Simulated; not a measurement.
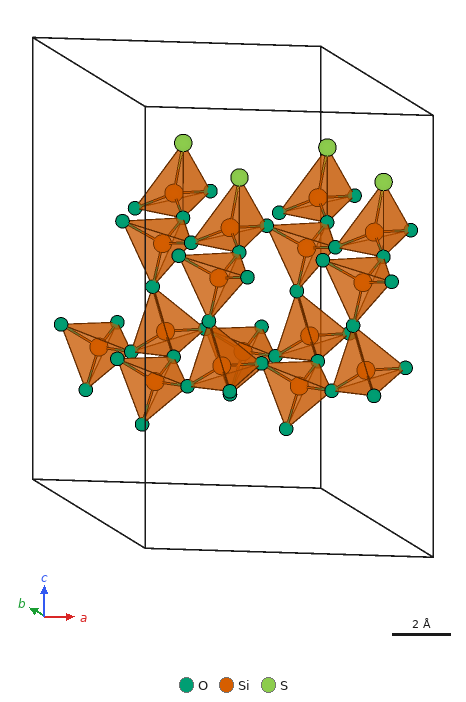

Figure 1. The input geometry (polyhedral view of the 2 × 2 repeat of the cell, with the vacuum cut short, seen slightly off an axis; polyhedra are completed across the faces of the cell). An atom can appear more than once, as a periodic image.

Geometry relaxation, with input and output: Si4SO8 (part 1 of 3)

Si4SO8 (slab, 13 atoms in the cell), computed with DFT PBE, scalar-relativistic, plane waves, PAW, spin-polarised.

The structure derives from an entry of the Crystallography Open Database. The input holds or restrains some coordinates. It belongs to a series of runs on one base structure; here: S over the place (0/6, 5/6) of the surface cell, its height relaxed. Figures and captions count atoms from 1; the log counts them from 0 in places.

### Log
```
Engine: dft, aarch64-unknown-linux-gnu
Pseudopotentials: kind: paw
Pseudopotential: O, paw, valence charge 6, recommended cutoff 420 eV (normal), O.paw
Pseudopotential: Si, paw, valence charge 4, recommended cutoff 420 eV (normal), Si.paw
Pseudopotential: S, paw, valence charge 6, recommended cutoff 420 eV (normal), S.paw
Functional definition: PBE
  parameter kappa = 0.804
  parameter beta = 0.06672455060314922
  exchange = pbe_x(kappa = kappa, mu = beta*pi^2/3)
  correlation = pbe_c(beta = beta)
Crystal: 13 atoms, lattice volume = 577.851 Å³
Basis set: ecut = 420 eV, 11353 PW (Γ), exchange–correlation on 72×72×360 points (8 copies of the dense FFT grid, shifted against one another)
Bands: 49, of which v1, the nominal top of the filled ones, is band 35 counted from 1 (34 counted from 0)
Symmetry: 1 space group operations
k-points: 20 of 36 (time reversal used)
Non-local potential: O, projectors of the file, l = 0: 2, l = 1: 2, l = 2: 1
Non-local potential: Si, projectors of the file, l = 0: 2, l = 1: 2, l = 2: 2
Non-local potential: S, projectors of the file, l = 0: 2, l = 1: 2, l = 2: 2
PAW form: soft (Blöchl's): semilocal exchange-correlation on the pseudo side does not see the compensation charge
PAW one-centre angular grid: O, 110 points (default); XC on 64 Gauss nodes
PAW one-centre angular grid: Si, 110 points (default); XC on 64 Gauss nodes
PAW one-centre angular grid: S, 110 points (default); XC on 64 Gauss nodes
Initial density: superposition of atomic densities (neutral atoms: chi_scale 0, normalization atom)
Starting moments: Σ|m| = 2 μB on 1 of 13 sites
Initial wavefunctions: pseudopotential atomic-orbital guess
Functional: x = pbe(κ = 0.804, μ = 0.2195149727645171), c = pbe(β = 0.06672455060314922)
SCF iter   1: F=—  HF=-8007.354208 eV  |F-HF|=—  |Δ(HF+E_count)|=         —  Δρ=4.59e-2 (↑4.59e-2 ↓4.59e-2)  dr2=6.53e1  dr2_m=1.14e-1  M=2.000 μB ∫|m|=2.048 μB  β_m=0.30  ethr=3.10e-3  p=0.000 e·Å  D=9.76e-7 V/Å  ΔV_dip=-0.00 eV  dr2_dipole=1.10e1  V_vac-E_F(+/−)=7.67/7.67 eV  ⟨swp⟩=9.0  Hψ=11237  notcnv=0  defer=54
efield: sawtooth ramp at fractional position 0.9809 (placed from the atoms, in the widest stretch of the axis that holds none; the zero of the levels goes with the place), width 0.0400; the density the first Hamiltonian is built on has a dipole p = 0.000 e·Å; the dipole correction subtracts the counter field D = 9.76e-7 V/Å, which shifts the + side's vacuum level by -0.00 eV against the − side's; the planar-averaged density in the ramp window peaks in size at 1.6e-6 e/Å³
preconditioner: auto → Resta (q_TF=auto, 1.919 Å⁻¹)  ε∞=1.7  [insulator: Δε(μ)=1.096 eV  Ē_g=13.295 eV  σ=0.050 eV  W_gap=1.00  n_scr=80 (ndim 8)  ℏωp=11.4 eV  f_vac=0.597  D(μ)=0.00/eV (n_scr^D=0)  ε∞_Penn≈1.7  vacuum switching on, ρ_ref=1.3e-2 e/Å³]
spin=Collinear: Resta preconditioning applied to the charge; magnetization (m = ρ↑ − ρ↓) channel mixes plain (no charge-response kernel on spin).
SCF iter   2: F=—  HF=-8023.247296 eV  |F-HF|=—  |Δ(HF+E_count)|=    1.59e1  Δρ=6.85e-2 (↑6.39e-2 ↓6.85e-2)  dr2=6.65e2  dr2_m=6.03e-1  M=0.603 μB ∫|m|=0.642 μB  β_m=0.30  ethr=3.10e-3  p=1.724 e·Å  D=5.40e-1 V/Å  ΔV_dip=-13.90 eV  dr2_dipole=3.97e2  V_vac-E_F(+/−)=-1.09/12.81 eV  ⟨swp⟩=10.4  Hψ=7196  notcnv=0  defer=368  κ⁻¹=1.0e0(r=1)
preconditioner: auto → LDOS  [metal: Δε(μ)=0.011 eV  Ē_g=11.896 eV  σ=0.050 eV  W_gap=0.12  n_scr=80 (ndim 8)  ℏωp=12.0 eV  f_vac=0.606  D(μ)=6.10/eV (n_scr^D=10)]
spin=Collinear: LDOS preconditioning applied to the charge; magnetization (m = ρ↑ − ρ↓) channel mixes plain (no charge-response kernel on spin).
SCF iter   3: F=—  HF=-7995.708036 eV  |F-HF|=—  |Δ(HF+E_count)|=    2.75e1  Δρ=2.02e-2 (↑1.88e-2 ↓2.02e-2)  dr2=2.76e1  dr2_m=1.48e-1  M=2.000 μB ∫|m|=2.024 μB  β_m=1.00  ethr=3.10e-3  p=0.021 e·Å  D=6.60e-3 V/Å  ΔV_dip=-0.17 eV  dr2_dipole=1.02e1  V_vac-E_F(+/−)=7.72/7.89 eV  ⟨swp⟩=6.2  Hψ=4785  notcnv=0  defer=313  κ⁻¹=3.3e-3(r=2)
SCF iter   4: F=—  HF=-7992.811512 eV  |F-HF|=—  |Δ(HF+E_count)|=    2.90e0  Δρ=1.23e-2 (↑1.21e-2 ↓1.23e-2)  dr2=1.82e1  dr2_m=6.52e-3  M=2.000 μB ∫|m|=2.052 μB  β_m=1.00  ethr=3.10e-3  p=0.101 e·Å  D=3.16e-2 V/Å  ΔV_dip=-0.81 eV  dr2_dipole=8.73e0  V_vac-E_F(+/−)=8.42/9.24 eV  ⟨swp⟩=4.5  Hψ=4235  notcnv=0  defer=352  κ⁻¹=1.6e-4(r=3)
SCF iter   5: F=—  HF=-7994.623394 eV  |F-HF|=—  |Δ(HF+E_count)|=    1.81e0  Δρ=2.76e-2 (↑1.79e-2 ↓2.76e-2)  dr2=4.04e1  dr2_m=6.93e-1  M=0.019 μB ∫|m|=0.344 μB  β_m=0.30  ethr=3.10e-3  p=0.288 e·Å  D=9.02e-2 V/Å  ΔV_dip=-2.32 eV  dr2_dipole=1.48e1  V_vac-E_F(+/−)=6.87/9.20 eV  ⟨swp⟩=4.7  Hψ=2923  notcnv=0  defer=322  κ⁻¹=1.3e-4(r=4)
SCF iter   6: F=—  HF=-7994.671358 eV  |F-HF|=—  |Δ(HF+E_count)|=   4.80e-2  Δρ=2.50e-2 (↑1.57e-2 ↓2.50e-2)  dr2=3.87e1  dr2_m=3.29e-1  M=0.133 μB ∫|m|=0.361 μB  β_m=0.30  ethr=3.10e-3  p=0.274 e·Å  D=8.59e-2 V/Å  ΔV_dip=-2.21 eV  dr2_dipole=1.46e1  V_vac-E_F(+/−)=7.01/9.23 eV  ⟨swp⟩=3.7  Hψ=2730  notcnv=0  defer=268  κ⁻¹=8.8e-6(r=5)
SCF iter   7: F=—  HF=-7994.065239 eV  |F-HF|=—  |Δ(HF+E_count)|=   6.06e-1  Δρ=2.82e-2 (↑1.27e-2 ↓2.82e-2)  dr2=3.68e1  dr2_m=4.28e-1  M=0.680 μB ∫|m|=0.843 μB  β_m=0.30  ethr=3.10e-3  p=0.243 e·Å  D=7.60e-2 V/Å  ΔV_dip=-1.96 eV  dr2_dipole=1.40e1  V_vac-E_F(+/−)=7.29/9.25 eV  ⟨swp⟩=2.4  Hψ=2021  notcnv=0  defer=267  κ⁻¹=3.3e-6(r=6)
SCF iter   8: F=—  HF=-7992.380645 eV  |F-HF|=—  |Δ(HF+E_count)|=    1.68e0  Δρ=1.08e-2 (↑7.51e-3 ↓1.08e-2)  dr2=7.64e0  dr2_m=1.99e-1  M=1.935 μB ∫|m|=1.954 μB  β_m=1.00  ethr=3.10e-3  p=0.127 e·Å  D=3.97e-2 V/Å  ΔV_dip=-1.02 eV  dr2_dipole=3.79e0  V_vac-E_F(+/−)=8.09/9.12 eV  ⟨swp⟩=4.7  Hψ=3381  notcnv=0  defer=277  κ⁻¹=2.3e-6(r=7)
SCF iter   9: F=—  HF=-7992.488989 eV  |F-HF|=—  |Δ(HF+E_count)|=   1.08e-1  Δρ=1.90e-2 (↑5.89e-3 ↓1.90e-2)  dr2=1.56e0  dr2_m=6.35e-1  M=2.000 μB ∫|m|=2.102 μB  β_m=0.30  ethr=3.10e-3  p=0.220 e·Å  D=6.88e-2 V/Å  ΔV_dip=-1.77 eV  dr2_dipole=2.14e-1  V_vac-E_F(+/−)=7.27/9.04 eV  ⟨swp⟩=3.3  Hψ=2705  notcnv=0  defer=282  κ⁻¹=1.8e-6(r=8)
SCF iter  10: F=—  HF=-7992.823157 eV  |F-HF|=—  |Δ(HF+E_count)|=   3.34e-1  Δρ=1.99e-2 (↑4.86e-3 ↓1.99e-2)  dr2=6.15e0  dr2_m=5.95e-1  M=2.000 μB ∫|m|=2.109 μB  β_m=0.30  ethr=2.23e-3  p=0.218 e·Å  D=6.83e-2 V/Å  ΔV_dip=-1.76 eV  dr2_dipole=2.04e0  V_vac-E_F(+/−)=7.28/9.04 eV  ⟨swp⟩=1.8  Hψ=2050  notcnv=0  defer=281  κ⁻¹=4.3e-6(r=8)
SCF iter  11: F=—  HF=-7992.837335 eV  |F-HF|=—  |Δ(HF+E_count)|=   1.42e-2  Δρ=1.48e-2 (↑4.99e-3 ↓1.48e-2)  dr2=1.34e0  dr2_m=1.68e-1  M=2.000 μB ∫|m|=2.099 μB  β_m=1.00  ethr=2.23e-3  p=0.155 e·Å  D=4.85e-2 V/Å  ΔV_dip=-1.25 eV  dr2_dipole=1.01e-1  V_vac-E_F(+/−)=7.47/8.72 eV  ⟨swp⟩=3.1  Hψ=2427  notcnv=0  defer=285  κ⁻¹=1.6e-5(r=8)
SCF iter  12: F=—  HF=-7992.897092 eV  |F-HF|=—  |Δ(HF+E_count)|=   5.98e-2  Δρ=9.40e-3 (↑8.06e-3 ↓9.40e-3)  dr2=1.06e0  dr2_m=3.61e-3  M=2.000 μB ∫|m|=2.118 μB  β_m=0.30  ethr=1.91e-3  p=0.202 e·Å  D=6.32e-2 V/Å  ΔV_dip=-1.63 eV  dr2_dipole=1.14e-1  V_vac-E_F(+/−)=6.89/8.52 eV  ⟨swp⟩=2.4  Hψ=3329  notcnv=0  defer=282  κ⁻¹=5.6e-6(r=8)
SCF iter  13: F=—  HF=-7992.796124 eV  |F-HF|=—  |Δ(HF+E_count)|=   1.01e-1  Δρ=7.96e-3 (↑6.89e-3 ↓7.96e-3)  dr2=7.22e-1  dr2_m=3.43e-3  M=2.000 μB ∫|m|=2.121 μB  β_m=1.00  ethr=1.51e-3  p=0.265 e·Å  D=8.30e-2 V/Å  ΔV_dip=-2.14 eV  dr2_dipole=1.36e-1  V_vac-E_F(+/−)=6.35/8.49 eV  ⟨swp⟩=2.6  Hψ=2007  notcnv=0  defer=282  κ⁻¹=1.4e-5(r=8)
SCF iter  14: F=—  HF=-7992.871098 eV  |F-HF|=—  |Δ(HF+E_count)|=   7.50e-2  Δρ=6.47e-3 (↑6.19e-3 ↓6.47e-3)  dr2=7.58e-1  dr2_m=1.17e-3  M=2.000 μB ∫|m|=2.129 μB  β_m=1.00  ethr=1.03e-3  p=0.304 e·Å  D=9.53e-2 V/Å  ΔV_dip=-2.45 eV  dr2_dipole=1.89e-1  V_vac-E_F(+/−)=6.36/8.82 eV  ⟨swp⟩=3.5  Hψ=2577  notcnv=0  defer=330  κ⁻¹=2.6e-5(r=8)
SCF iter  15: F=—  HF=-7992.875109 eV  |F-HF|=—  |Δ(HF+E_count)|=   4.01e-3  Δρ=5.95e-3 (↑5.87e-3 ↓5.95e-3)  dr2=7.24e-1  dr2_m=6.70e-4  M=2.000 μB ∫|m|=2.131 μB  β_m=1.00  ethr=1.03e-3  p=0.318 e·Å  D=9.96e-2 V/Å  ΔV_dip=-2.56 eV  dr2_dipole=1.98e-1  V_vac-E_F(+/−)=6.25/8.82 eV  ⟨swp⟩=1.9  Hψ=1765  notcnv=0  defer=321  κ⁻¹=1.0e-5(r=8)
SCF iter  16: F=—  HF=-7992.885742 eV  |F-HF|=—  |Δ(HF+E_count)|=   1.06e-2  Δρ=5.78e-3 (↑5.78e-3 ↓5.77e-3)  dr2=7.53e-1  dr2_m=5.19e-4  M=2.000 μB ∫|m|=2.130 μB  β_m=1.20  ethr=1.03e-3  p=0.321 e·Å  D=1.01e-1 V/Å  ΔV_dip=-2.59 eV  dr2_dipole=2.13e-1  V_vac-E_F(+/−)=6.24/8.83 eV  ⟨swp⟩=1.0  Hψ=1637  notcnv=0  defer=320
Mixer restart at iter 16: flushing history
spin-set hold released at iteration 16 (site moments' squared step at or under half its running peak, from the soft ceiling on): the magnetisation degrees of freedom join the quasi-Newton model from the next iteration; the mixer history was flushed
SCF iter  17: F=—  HF=-7992.794851 eV  |F-HF|=—  |Δ(HF+E_count)|=   9.09e-2  Δρ=3.86e-3 (↑3.67e-3 ↓3.86e-3)  dr2=4.92e-1  dr2_m=2.12e-4  M=2.000 μB ∫|m|=2.135 μB  β_m=0.61  ethr=1.03e-3  p=0.303 e·Å  D=9.50e-2 V/Å  ΔV_dip=-2.45 eV  dr2_dipole=1.75e-1  V_vac-E_F(+/−)=6.27/8.71 eV  ⟨swp⟩=1.6  Hψ=1717  notcnv=0  defer=320
density mixer auto → msr1: a metal under ldos (density of states about μ 0.46 of a free-electron gas's, 80 screened modes)
SCF iter  18: F=—  HF=-7992.676856 eV  |F-HF|=—  |Δ(HF+E_count)|=   1.18e-1  Δρ=1.55e-3 (↑1.55e-3 ↓1.38e-3)  dr2=1.48e-1  dr2_m=7.26e-4  M=2.000 μB ∫|m|=2.134 μB  β_m=0.70  ethr=7.03e-4  p=0.223 e·Å  D=6.98e-2 V/Å  ΔV_dip=-1.80 eV  dr2_dipole=6.25e-2  V_vac-E_F(+/−)=6.39/8.19 eV  ⟨swp⟩=3.4  Hψ=3331  notcnv=0  defer=336
SCF iter  19: F=—  HF=-7992.814347 eV  |F-HF|=—  |Δ(HF+E_count)|=   1.37e-1  Δρ=2.57e-2 (↑8.46e-4 ↓2.57e-2)  dr2=1.65e1  dr2_m=9.04e-1  M=2.000 μB ∫|m|=2.209 μB  β_m=0.77  ethr=2.11e-4  p=0.176 e·Å  D=5.52e-2 V/Å  ΔV_dip=-1.42 eV  dr2_dipole=7.12e0  V_vac-E_F(+/−)=6.70/8.12 eV  ⟨swp⟩=4.5  Hψ=2997  notcnv=0  defer=337  recentre
SCF iter  20: F=—  HF=-7992.696075 eV  |F-HF|=—  |Δ(HF+E_count)|=   1.18e-1  Δρ=2.53e-3 (↑4.60e-4 ↓2.53e-3)  dr2=2.59e-1  dr2_m=5.79e-3  M=2.000 μB ∫|m|=2.135 μB  β_m=0.63  ethr=2.11e-4  p=0.248 e·Å  D=7.76e-2 V/Å  ΔV_dip=-2.00 eV  dr2_dipole=1.13e-1  V_vac-E_F(+/−)=6.35/8.35 eV  ⟨swp⟩=4.2  Hψ=2894  notcnv=0  defer=285
SCF iter  21: F=—  HF=-7992.682996 eV  |F-HF|=—  |Δ(HF+E_count)|=   1.31e-2  Δρ=1.55e-3 (↑1.32e-4 ↓1.55e-3)  dr2=7.51e-2  dr2_m=2.92e-3  M=2.000 μB ∫|m|=2.117 μB  β_m=0.60  ethr=2.11e-4  p=0.237 e·Å  D=7.41e-2 V/Å  ΔV_dip=-1.91 eV  dr2_dipole=3.34e-2  V_vac-E_F(+/−)=6.41/8.32 eV  ⟨swp⟩=2.9  Hψ=1901  notcnv=0  defer=277
SCF iter  22: F=—  HF=-7992.682005 eV  |F-HF|=—  |Δ(HF+E_count)|=   9.91e-4  Δρ=8.75e-4 (↑6.62e-5 ↓8.75e-4)  dr2=1.92e-2  dr2_m=1.05e-3  M=2.000 μB ∫|m|=2.104 μB  β_m=0.68  ethr=1.07e-4  p=0.229 e·Å  D=7.18e-2 V/Å  ΔV_dip=-1.85 eV  dr2_dipole=8.13e-3  V_vac-E_F(+/−)=6.45/8.30 eV  ⟨swp⟩=1.6  Hψ=1712  notcnv=0  defer=275
SCF iter  23: F=—  HF=-7992.681906 eV  |F-HF|=—  |Δ(HF+E_count)|=   9.87e-5  Δρ=4.83e-4 (↑2.97e-5 ↓4.83e-4)  dr2=6.07e-3  dr2_m=3.07e-4  M=2.000 μB ∫|m|=2.106 μB  β_m=0.66  ethr=2.74e-5  p=0.230 e·Å  D=7.21e-2 V/Å  ΔV_dip=-1.86 eV  dr2_dipole=2.60e-3  V_vac-E_F(+/−)=6.45/8.31 eV  ⟨swp⟩=1.0  Hψ=1699  notcnv=0  defer=275
SCF iter  24: F=—  HF=-7992.681764 eV  |F-HF|=—  |Δ(HF+E_count)|=   1.42e-4  Δρ=2.21e-4 (↑2.22e-5 ↓2.21e-4)  dr2=1.24e-3  dr2_m=6.57e-5  M=2.000 μB ∫|m|=2.108 μB  β_m=0.73  ethr=8.68e-6  p=0.232 e·Å  D=7.26e-2 V/Å  ΔV_dip=-1.87 eV  dr2_dipole=5.28e-4  V_vac-E_F(+/−)=6.44/8.31 eV  ⟨swp⟩=1.1  Hψ=1961  notcnv=0  defer=275
SCF iter  25: F=—  HF=-7992.681761 eV  |F-HF|=—  |Δ(HF+E_count)|=   2.67e-6  Δρ=1.81e-4 (↑1.84e-5 ↓1.81e-4)  dr2=8.46e-4  dr2_m=4.25e-5  M=2.000 μB ∫|m|=2.108 μB  β_m=0.74  ethr=1.77e-6  p=0.232 e·Å  D=7.25e-2 V/Å  ΔV_dip=-1.87 eV  dr2_dipole=3.62e-4  V_vac-E_F(+/−)=6.44/8.31 eV  ⟨swp⟩=1.1  Hψ=1690  notcnv=0  defer=275
SCF iter  26: F=—  HF=-7992.681759 eV  |F-HF|=—  |Δ(HF+E_count)|=   2.04e-6  Δρ=5.20e-5 (↑3.01e-5 ↓5.20e-5)  dr2=4.53e-5  dr2_m=2.88e-6  M=2.000 μB ∫|m|=2.107 μB  β_m=0.51  ethr=1.21e-6  p=0.231 e·Å  D=7.24e-2 V/Å  ΔV_dip=-1.86 eV  dr2_dipole=1.29e-5  V_vac-E_F(+/−)=6.45/8.31 eV  ⟨swp⟩=1.5  Hψ=1718  notcnv=0  defer=275
SCF iter  27: F=—  HF=-7992.681766 eV  |F-HF|=—  |Δ(HF+E_count)|=   7.26e-6  Δρ=1.56e-4 (↑1.89e-5 ↓1.56e-4)  dr2=6.68e-4  dr2_m=2.97e-5  M=2.000 μB ∫|m|=2.108 μB  β_m=0.33  ethr=6.47e-8  p=0.231 e·Å  D=7.25e-2 V/Å  ΔV_dip=-1.87 eV  dr2_dipole=2.81e-4  V_vac-E_F(+/−)=6.44/8.31 eV  ⟨swp⟩=2.0  Hψ=2879  notcnv=0  defer=275
SCF iter  28: F=—  HF=-7992.681781 eV  |F-HF|=—  |Δ(HF+E_count)|=   1.48e-5  Δρ=1.63e-4 (↑1.24e-5 ↓1.63e-4)  dr2=7.00e-4  dr2_m=3.67e-5  M=2.000 μB ∫|m|=2.106 μB  β_m=0.70  ethr=6.47e-8  p=0.231 e·Å  D=7.23e-2 V/Å  ΔV_dip=-1.86 eV  dr2_dipole=3.03e-4  V_vac-E_F(+/−)=6.45/8.31 eV  ⟨swp⟩=2.0  Hψ=2827  notcnv=0  defer=275
SCF iter  29: F=—  HF=-7992.681781 eV  |F-HF|=—  |Δ(HF+E_count)|=   1.67e-7  Δρ=4.12e-5 (↑1.19e-5 ↓4.12e-5)  dr2=3.49e-5  dr2_m=2.53e-6  M=2.000 μB ∫|m|=2.107 μB  β_m=0.45  ethr=6.47e-8  p=0.231 e·Å  D=7.24e-2 V/Å  ΔV_dip=-1.86 eV  dr2_dipole=1.45e-5  V_vac-E_F(+/−)=6.45/8.31 eV  ⟨swp⟩=2.0  Hψ=2353  notcnv=0  defer=275
SCF iter  30: F=-7992.681785 eV  HF=-7992.681783 eV  |F-HF|=2.05e-6  |Δ(HF+E_count)|=   1.73e-6  Δρ=1.46e-5 (↑5.80e-6 ↓1.46e-5)  dr2=9.79e-7  dr2_m=3.50e-7  M=2.000 μB ∫|m|=2.107 μB  ethr=1.43e-8  p=0.231 e·Å  D=7.24e-2 V/Å  ΔV_dip=-1.86 eV  dr2_dipole=9.82e-8  V_vac-E_F(+/−)=6.45/8.31 eV  ⟨swp⟩=25.9  Hψ=22688  notcnv=0
SCF 1 converged in 30 iterations: F = -7992.681785 eV  dr2 = 9.79e-7
  Residual-converged pass: ⟨swp⟩=1.1  Hψ=2143  notcnv=0  max |occ|·‖R‖ = 7.0e-9 eV (tolerance 1.0e-8 eV)  dr2=9.79e-7  dr2_m=3.50e-7  dr2_onsite=7.09e-8  max |Δocc| = 8.5e-12
  greatest PAW one-centre occupation: 0.883 electrons in one spin orbital (limit 2), on the O atom at site 0 (counted from 0), in its partial waves of l = 0
```

Run time: the PBE relaxation behind this (13 atoms in its input) took 4.7 min on 2 threads of Arm Neoverse V2, with a peak memory of 1.3 GiB. Launch command: `dft run input.yaml --threads 2 --pin off --max-ram 5120MiB --backend cpu --events-out ev --progress --plain --runs-dir out`. The host was shared, and the program was a development build.
